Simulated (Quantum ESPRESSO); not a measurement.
# Run report: Ru, single-point calculation

- system: Ru (P6₃/mmc, 2 atoms in the cell)
- method: Kohn-Sham DFT of a periodic cell, PBE, spin-orbit coupling, PseudoDojo 0.4 FR PBE standard, no spin polarisation (Quantum ESPRESSO 7.5)

The structure derives from an entry of the Crystallography Open Database.

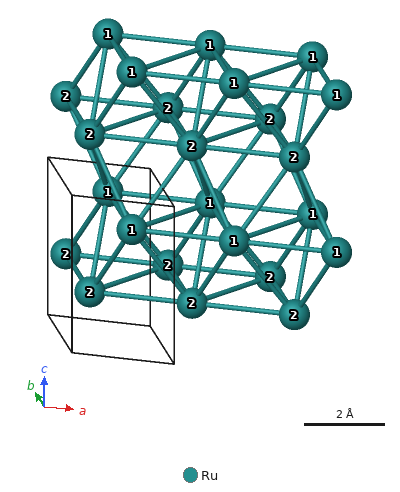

*The input geometry (ball-and-stick view of the cell of the calculation, repeated 3 × 2 × 2, seen at an oblique angle; atoms are numbered from 1 in the order of the input).*

Near neighbours in the crystal (not all of them lie inside the picture): Ru has 12 Ru at 2.65 to 2.71 Å.

### Results in brief

```tsv
quantity	value
outcome	converged
space group (tolerance 0.01 Å)	P6₃/mmc (194)
electrons treated	32
free energy	−5501.2412 eV
Fermi energy	23.826 eV
gap on the k-point mesh	none (metallic)
pressure	2.02 GPa
largest force (length of the vector)	under 0.001 eV/Å
hardware	2 threads of Arm Neoverse V2, 24 GiB of memory available, shared host
wall time	11 s (CPU time 22 s)
peak memory	0.22 GiB
```

### Remarks

Points of doubt noted for this run: coarse mesh. The k-point mesh may be coarse for a cell of this size, so the results may not be converged.

### Input
```
&CONTROL
  calculation = 'scf'
  prefix = 'pwscf'
  outdir = './tmp'
  pseudo_dir = './pseudo'
  tprnfor = .true.
  tstress = .true.
  disk_io = 'nowf'
/
&SYSTEM
  ibrav = 0
  nat = 2
  ntyp = 1
  ecutwfc = 84
  nbnd = 48
  occupations = 'smearing'
  smearing = 'fd'
  degauss = 0.00367493
  noncolin = .true.
  lspinorb = .true.
/
&ELECTRONS
  conv_thr = 4d-10
  electron_maxstep = 120
  mixing_beta = 0.5
/
ATOMIC_SPECIES
Ru   101.0700 Ru.upf
CELL_PARAMETERS angstrom
   2.7058000000    0.0000000000    0.0000000000
  -1.3529000000    2.3432915376    0.0000000000
   0.0000000000    0.0000000000    4.2819000000
ATOMIC_POSITIONS crystal
Ru     0.6666666667    0.3333333333    0.7500000000
Ru     0.3333333333    0.6666666667    0.2500000000
K_POINTS automatic
4 4 2 0 0 0
```

Launch command:
```bash
OMP_NUM_THREADS=1 mpirun -n 2 pw.x -nk 2 -in pw.in > pw.out
```

### Log
```
This program is part of the open-source Quantum ESPRESSO suite
     for quantum simulation of materials; please cite
         "P. Giannozzi et al., J. Phys.:Condens. Matter 21 395502 (2009);
         "P. Giannozzi et al., J. Phys.:Condens. Matter 29 465901 (2017);
         "P. Giannozzi et al., J. Chem. Phys. 152 154105 (2020);
          URL
     in publications or presentations arising from this work. More details at

     Message from routine setup:
     using ibrav=0 with symmetry is DISCOURAGED, use correct ibrav instead

     K-points division:     npool     =       2
     Subspace diagonalization in iterative solution of the eigenvalue problem:
     a serial algorithm will be used

     G-vector sticks info
     --------------------
     sticks:   dense  smooth     PW     G-vecs:    dense   smooth      PW
     Sum         595     595    187                18953    18953    3067

     Using Slab Decomposition

     bravais-lattice index     =            0
     lattice parameter (alat)  =       5.1132  a.u.
     unit-cell volume          =     183.2125 (a.u.)^3
     number of atoms/cell      =            2
     number of atomic types    =            1
     number of electrons       =        32.00
     number of Kohn-Sham states=           48
     kinetic-energy cutoff     =      84.0000  Ry
     charge density cutoff     =     336.0000  Ry
     scf convergence threshold =      4.0E-10
     mixing beta               =       0.5000
     number of iterations used =            8  plain     mixing
     Exchange-correlation= PBE
                           (   1   4   3   4   0   0   0)
     Non magnetic calculation with spin-orbit

     celldm(1)=   5.113221  celldm(2)=   0.000000  celldm(3)=   0.000000
     celldm(4)=   0.000000  celldm(5)=   0.000000  celldm(6)=   0.000000

     crystal axes: (cart. coord. in units of alat)
               a(1) = (   1.000000   0.000000   0.000000 )
               a(2) = (  -0.500000   0.866025   0.000000 )
               a(3) = (   0.000000   0.000000   1.582489 )

     reciprocal axes: (cart. coord. in units 2 pi/alat)
               b(1) = (  1.000000  0.577350 -0.000000 )
               b(2) = (  0.000000  1.154701  0.000000 )
               b(3) = (  0.000000 -0.000000  0.631916 )

     PseudoPot. # 1 for Ru read from file:
     Ru.upf
     Pseudo is Norm-conserving + core correction, Zval = 16.0
     Generated using ONCVPSP code by D. R. Hamann
     Using radial grid of 1584 points, 10 beta functions with:
                l(1) =   0
                l(2) =   0
                l(3) =   1
                l(4) =   1
                l(5) =   1
                l(6) =   1
                l(7) =   2
                l(8) =   2
                l(9) =   2
               l(10) =   2

     atomic species   valence    mass     pseudopotential
     Ru               16.00   101.07000     Ru( 1.00)

     24 Sym. Ops., with inversion, found (12 have fractional translation)

   Cartesian axes

     site n.     atom                  positions (alat units)
         1        Ru     tau(   1) = (   0.5000000   0.2886751   1.1868671  )
         2        Ru     tau(   2) = (  -0.0000000   0.5773503   0.3956224  )

     number of k points=     8  Fermi-Dirac smearing, width (Ry)=  0.0037
                       cart. coord. in units 2pi/alat
        k(    1) = (   0.0000000   0.0000000   0.0000000), wk =   0.0312500
        k(    2) = (   0.0000000   0.0000000  -0.3159579), wk =   0.0312500
        k(    3) = (   0.0000000   0.2886751   0.0000000), wk =   0.1875000
        k(    4) = (   0.0000000   0.2886751  -0.3159579), wk =   0.1875000
        k(    5) = (   0.0000000  -0.5773503   0.0000000), wk =   0.0937500
        k(    6) = (   0.0000000  -0.5773503  -0.3159579), wk =   0.0937500
        k(    7) = (   0.2500000   0.4330127   0.0000000), wk =   0.1875000
        k(    8) = (   0.2500000   0.4330127  -0.3159579), wk =   0.1875000

     Dense  grid:    18953 G-vectors     FFT dimensions: (  30,  30,  48)

     Initial potential from superposition of free atoms

     starting charge      31.9984, renormalised to      32.0000
     Starting wfcs are   40 randomized atomic wfcs +    8 random wfcs

     Self-consistent Calculation

     iteration #  1     ecut=    84.00 Ry     beta= 0.50
     Davidson diagonalization with overlap
     ethr =  1.00E-02,  avg # of iterations =  4.8

     Threshold (ethr) on eigenvalues was too large:
     Diagonalizing with lowered threshold

     Davidson diagonalization with overlap
     ethr =  7.44E-04,  avg # of iterations =  1.0

     total energy              =    -404.27993561 Ry
     estimated scf accuracy    <       0.24295359 Ry

     iteration #  2     ecut=    84.00 Ry     beta= 0.50
     Davidson diagonalization with overlap
     ethr =  7.59E-04,  avg # of iterations =  2.5

     total energy              =    -404.33324514 Ry
     estimated scf accuracy    <       0.00576504 Ry

     iteration #  3     ecut=    84.00 Ry     beta= 0.50
     Davidson diagonalization with overlap
     ethr =  1.80E-05,  avg # of iterations =  3.4

     total energy              =    -404.33370335 Ry
     estimated scf accuracy    <       0.00098113 Ry

     iteration #  4     ecut=    84.00 Ry     beta= 0.50
     Davidson diagonalization with overlap
     ethr =  3.07E-06,  avg # of iterations =  3.8

     total energy              =    -404.33375700 Ry
     estimated scf accuracy    <       0.00004953 Ry

     iteration #  5     ecut=    84.00 Ry     beta= 0.50
     Davidson diagonalization with overlap
     ethr =  1.55E-07,  avg # of iterations =  2.4

     total energy              =    -404.33377202 Ry
     estimated scf accuracy    <       0.00000273 Ry

     iteration #  6     ecut=    84.00 Ry     beta= 0.50
     Davidson diagonalization with overlap
     ethr =  8.54E-09,  avg # of iterations =  2.0

     total energy              =    -404.33377265 Ry
     estimated scf accuracy    <       0.00000015 Ry

     iteration #  7     ecut=    84.00 Ry     beta= 0.50
     Davidson diagonalization with overlap
     ethr =  4.73E-10,  avg # of iterations =  1.2

     total energy              =    -404.33377265 Ry
     estimated scf accuracy    <       0.00000002 Ry

     iteration #  8     ecut=    84.00 Ry     beta= 0.50
     Davidson diagonalization with overlap
     ethr =  7.10E-11,  avg # of iterations =  2.0

     End of self-consistent calculation

          k = 0.0000 0.0000 0.0000 (  2369 PWs)   bands (ev):

   -49.3047 -49.3047 -49.0980 -49.0980 -21.5883 -21.5883 -21.0862 -21.0862
   -18.4386 -18.4386 -17.7644 -17.7644 -17.6242 -17.6242 -17.5808 -17.5808
    15.7325  15.7325  17.5446  17.5446  21.0860  21.0860  21.2829  21.2829
    21.3456  21.3456  21.7426  21.7426  22.0437  22.0437  22.2991  22.2991
    22.4449  22.4449  24.8473  24.8473  24.9608  24.9608  25.0255  25.0255
    34.0733  34.0733  38.8367  38.8367  41.3722  41.3722  42.0596  42.0596

          k = 0.0000 0.0000-0.3160 (  2388 PWs)   bands (ev):

   -49.2022 -49.2022 -49.2022 -49.2022 -21.3248 -21.3248 -21.3248 -21.3248
   -18.0585 -18.0585 -18.0585 -18.0585 -17.6731 -17.6731 -17.6731 -17.6731
    17.6853  17.6853  17.6853  17.6853  20.9357  20.9357  20.9357  20.9357
    20.9519  20.9519  20.9519  20.9519  21.1487  21.1487  21.1487  21.1487
    24.2813  24.2813  24.2813  24.2813  24.3542  24.3542  24.3542  24.3542
    38.3596  38.3596  38.3596  38.3596  41.7266  41.7266  41.7266  41.7266

          k = 0.0000 0.2887 0.0000 (  2381 PWs)   bands (ev):

   -49.2259 -49.2259 -49.0716 -49.0716 -21.6080 -21.6080 -21.2681 -21.2681
   -18.4380 -18.4380 -17.9843 -17.9843 -17.9216 -17.9216 -17.7010 -17.7010
    17.5624  17.5624  18.4165  18.4165  19.9008  19.9008  20.1792  20.1792
    21.2759  21.2759  21.5017  21.5017  22.1882  22.1882  22.9481  22.9481
    23.1525  23.1525  23.5102  23.5102  25.4378  25.4378  31.1134  31.1134
    33.7418  33.7418  37.9744  37.9744  40.6402  40.6402  41.0080  41.0080

          k = 0.0000 0.2887-0.3160 (  2394 PWs)   bands (ev):

   -49.1492 -49.1492 -49.1492 -49.1492 -21.4398 -21.4398 -21.4398 -21.4398
   -18.2021 -18.2021 -18.2021 -18.2021 -17.8222 -17.8222 -17.8222 -17.8222
    18.4929  18.4929  18.4929  18.4929  19.7746  19.7746  19.7746  19.7746
    21.4312  21.4312  21.4312  21.4312  22.1987  22.1987  22.1987  22.1987
    24.3275  24.3275  24.3275  24.3275  25.4732  25.4732  25.4732  25.4732
    39.2184  39.2184  39.2184  39.2184  40.5728  40.5728  40.5728  40.5728

          k = 0.0000-0.5774 0.0000 (  2356 PWs)   bands (ev):

   -49.1296 -49.1296 -49.0619 -49.0619 -21.6088 -21.6088 -21.4992 -21.4992
   -18.3640 -18.3640 -18.3136 -18.3136 -18.1249 -18.1249 -17.8189 -17.8189
    17.6257  17.6257  18.2012  18.2012  18.3905  18.3905  20.6913  20.6913
    21.6479  21.6479  21.9221  21.9221  22.2325  22.2325  25.2684  25.2684
    25.5873  25.5873  25.7683  25.7683  27.8473  27.8473  29.9077  29.9077
    34.8317  34.8317  35.6636  35.6636  36.8391  36.8391  38.0668  38.0668

          k = 0.0000-0.5774-0.3160 (  2376 PWs)   bands (ev):

   -49.0957 -49.0957 -49.0957 -49.0957 -21.5689 -21.5689 -21.5689 -21.5689
   -18.3945 -18.3945 -18.3945 -18.3945 -17.8946 -17.8946 -17.8946 -17.8946
    17.6802  17.6802  17.6802  17.6802  19.2257  19.2257  19.2257  19.2257
    22.6740  22.6740  22.6740  22.6740  24.1789  24.1789  24.1789  24.1789
    25.5239  25.5239  25.5239  25.5239  27.1498  27.1498  27.1498  27.1498
    34.3309  34.3309  34.3309  34.3309  40.5085  40.5085  40.5086  40.5086

          k = 0.2500 0.4330 0.0000 (  2377 PWs)   bands (ev):

   -49.1302 -49.1302 -49.0613 -49.0613 -21.6112 -21.6112 -21.4785 -21.4785
   -18.3472 -18.3472 -18.2373 -18.2373 -18.1441 -18.1441 -17.9256 -17.9256
    18.4106  18.4106  18.9981  18.9981  19.2414  19.2414  19.9026  19.9026
    20.5538  20.5538  21.5687  21.5687  22.2022  22.2022  23.8608  23.8608
    25.2998  25.2998  25.3211  25.3211  27.6037  27.6037  33.1573  33.1573
    33.9772  33.9772  35.1347  35.1347  36.0738  36.0738  39.5419  39.5420

          k = 0.2500 0.4330-0.3160 (  2368 PWs)   bands (ev):

   -49.0957 -49.0957 -49.0957 -49.0957 -21.5665 -21.5665 -21.5503 -21.5503
   -18.4425 -18.4425 -18.2565 -18.2565 -18.0427 -18.0427 -17.8723 -17.8723
    18.5186  18.5186  18.5451  18.5451  20.0736  20.0736  20.1086  20.1086
    21.0203  21.0203  21.0641  21.0641  22.3174  22.3174  22.4637  22.4637
    25.4083  25.4083  25.4228  25.4228  28.8673  28.8673  28.8788  28.8788
    36.5813  36.5813  36.6997  36.6997  37.2803  37.2803  37.3560  37.3560

     the Fermi energy is    23.8264 ev

!    total energy              =    -404.33377265 Ry
     estimated scf accuracy    <          8.5E-11 Ry
     smearing contrib. (-TS)   =      -0.00090764 Ry
     internal energy E=F+TS    =    -404.33286502 Ry

     The total energy is F=E-TS. E is the sum of the following terms:
     one-electron contribution =     -64.87084564 Ry
     hartree contribution      =      56.86267956 Ry
     xc contribution           =     -68.34028605 Ry
     ewald contribution        =    -327.98441288 Ry

     convergence has been achieved in   8 iterations

     Forces acting on atoms (cartesian axes, Ry/au):

     atom    1 type  1   force =     0.00000000    0.00000000    0.00000000
     atom    2 type  1   force =     0.00000000   -0.00000000    0.00000000

     Total force =     0.000000     Total SCF correction =     0.000000

     Computing stress (Cartesian axis) and pressure

          total   stress  (Ry/bohr**3)                   (kbar)     P=       20.24
   0.00028752  -0.00000000   0.00000000           42.30       -0.00        0.00
  -0.00000000   0.00028752   0.00000000           -0.00       42.30        0.00
  -0.00000000   0.00000000  -0.00016236           -0.00        0.00      -23.88

=------------------------------------------------------------------------------=
   JOB DONE.
=------------------------------------------------------------------------------=
```

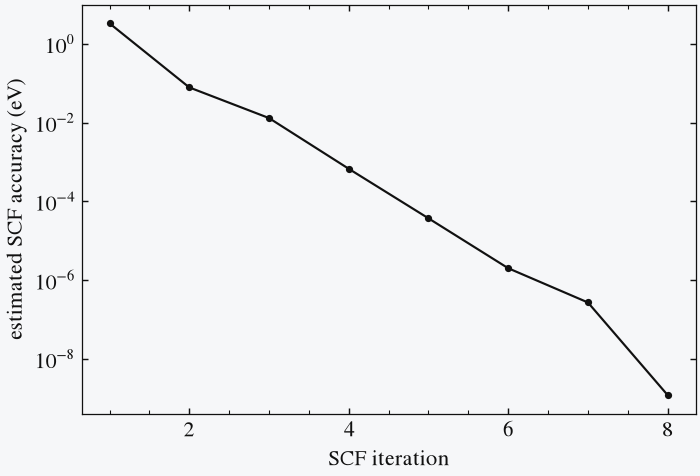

*Convergence of the self-consistent field: estimated SCF accuracy against the iteration.*

The field takes 8 iterations in all.
